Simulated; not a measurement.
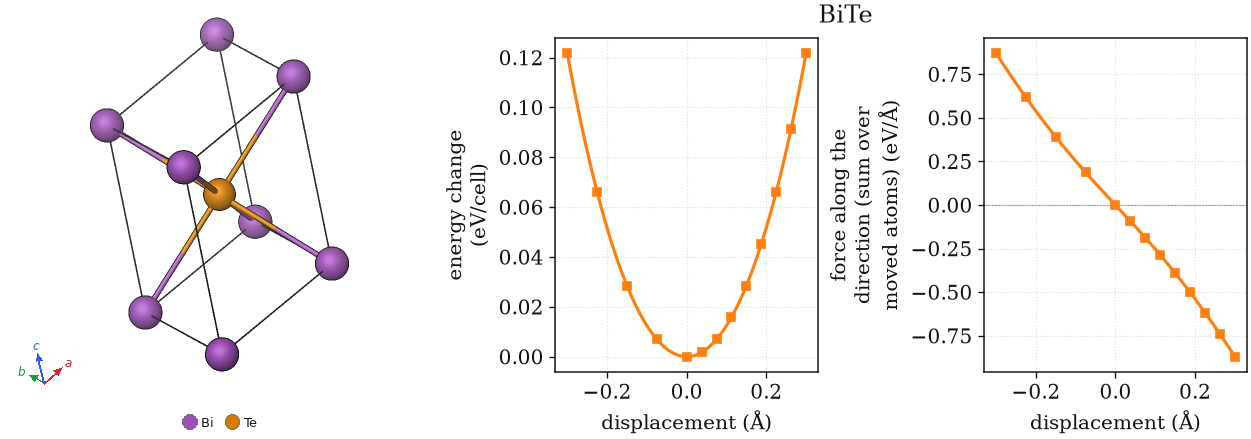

The plot gives the computed energy change and force along the direction (sum over moved atoms) against displacement for BiTe, space group Fm-3m (No. 225). The cell is drawn beside the plot.

Structure:
```yaml
crystal:
  lattice:
    - [0.00000, 3.23500, 3.23500]
    - [3.23500, 0.00000, 3.23500]
    - [3.23500, 3.23500, 0.00000]
  atoms:
    - { symbol: Bi, position: [0.00000, 0.00000, 0.00000] }
    - { symbol: Te, position: [0.50000, 0.50000, 0.50000] }
```

Method: all atoms of one element of a crystal moved along a line, all else fixed, by plane-wave density functional theory with PAW datasets, free energies less that of the undisturbed cell; scalar-relativistic. Level: PBE, no spin polarisation.

- wave cutoff: 420 eV
- k mesh: 14×14×14
- occupations: Gaussian
- smearing width: 0.15 eV
- k shift: (0, 0, 0) (mesh steps)
- start: as given
- moved element: Te
- direction: (0, 1, 0) (Cartesian unit vector)

The points at displacement −0.225, −0.075, 0.15 and 0.3 follow from computed ones by symmetry.

Does the undistorted structure sit at the bottom of the curve?

Yes: the energy rises on both sides of the starting structure, which is therefore a minimum along this path.

Read off the course of the force along the direction (sum over moved atoms).

It falls from 0.87 eV/Å at displacement −0.3000 Å to −0.87 eV/Å at 0.3000 Å, and changes sign near 0.000 Å.

Caveats: reference crystal is not relaxed.

Time and hardware: 9 of the runs behind this (PBE single point; inputs of 2 atoms) took 2 to 43 s of wall time each (median 30 s), on one thread of AMD EPYC 7R43 (Zen 3) or AMD EPYC 9R45 (Zen 5). Launch command: `dft run input.yaml --threads 1 --pin off --max-ram 2560MiB --backend cpu --events-out ev --progress --plain --runs-dir out`. The hosts were shared, and the program was a development build.
